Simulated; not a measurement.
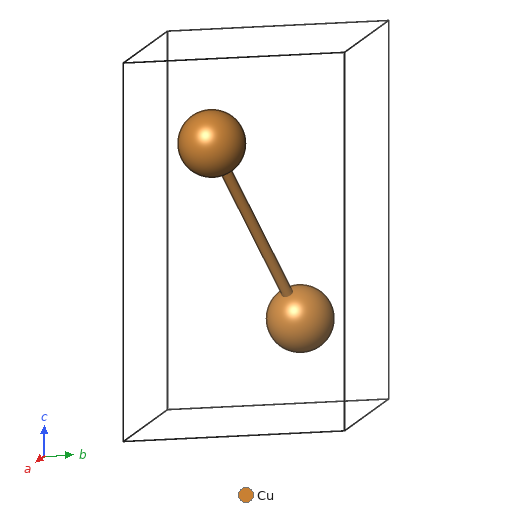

System: Cu, space group P6_3/mmc (No. 194). The picture shows the cell.

The given structure:
```yaml
crystal:
  lattice:
    - [2.52059, 0.00000, 0.00000]
    - [-1.26030, 2.18290, 0.00000]
    - [0.00000, 0.00000, 4.11652]
  atoms:
    - { symbol: Cu, position: [0.33333, 0.66667, 0.25000] }
    - { symbol: Cu, position: [0.66667, 0.33333, 0.75000] }
```

Displacement pattern for amplitude 1 (x, y, z for each atom, in the order of the cell):
```tsv
atom	x	y	z
Cu1	1.00	0.00	0.00
Cu2	-1.00	0.00	0.00
```

Calculation: a normal mode of the cell frozen into a crystal at growing amplitude, by plane-wave density functional theory with PAW datasets, free energies less that of the undisturbed cell; scalar-relativistic. Level: PBEsol, no spin polarisation.

| setting | value |
| --- | --- |
| wave cutoff | 420 eV |
| k mesh | 30×30×14 |
| occupations | Gaussian |
| smearing width | 0.15 eV |
| k shift | (0, 0, 0) (mesh steps) |
| start | relaxed |

The points at mode amplitude −0.225, −0.075, 0.15 and 0.3 follow from computed ones by symmetry.

Predict the energy change and force along the mode against mode amplitude. The mode amplitude takes the values −0.3000, −0.2250, −0.1500, −0.0750, 0.0000, 0.0750, 0.1125, 0.1500, 0.1875, 0.2250, 0.2625, 0.3000 Å.

The energy rises on both sides of the starting structure, which is therefore the lowest of these points. The energy change is 242.5 meV/cell at mode amplitude −0.3000 Å and 242.5 meV/cell at 0.3000 Å; the lowest computed point is at mode amplitude 0.0000 Å (0.0 meV/cell). The force along the mode falls from 1.40 eV/Å at mode amplitude −0.3000 Å to −1.40 eV/Å at 0.3000 Å, and changes sign near 0.000 Å. The harmonic force constant k (E = k x²/2 near the start) is 6 eV/Å². The phonon wavenumber is 114 cm⁻¹.

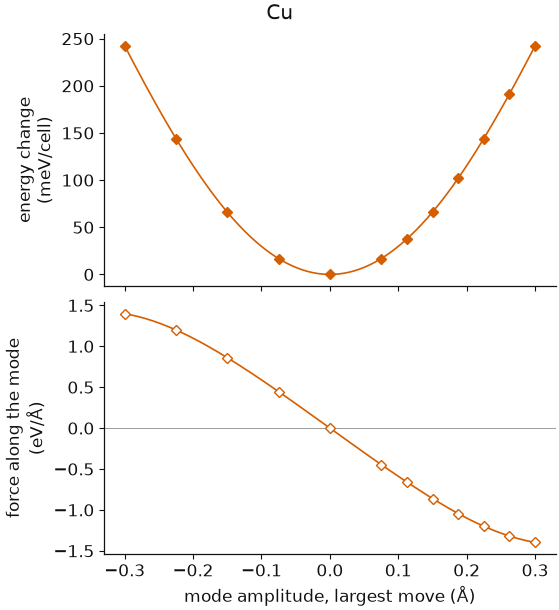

Cost: 8 of the runs behind this (PBEsol single point; inputs of 2 atoms) took 17 s to 2 min of wall time each (median 96 s), on 1 to 2 threads of Arm Neoverse V1 or Intel Xeon at 2.5 GHz (Skylake/Cascade Lake). Launch command of the longest: `dft run input.yaml --threads 2 --pin off --max-ram 5120MiB --backend cpu --events-out ev --progress --plain --runs-dir out`. The hosts were shared, so the times are rough. The program was a development build.
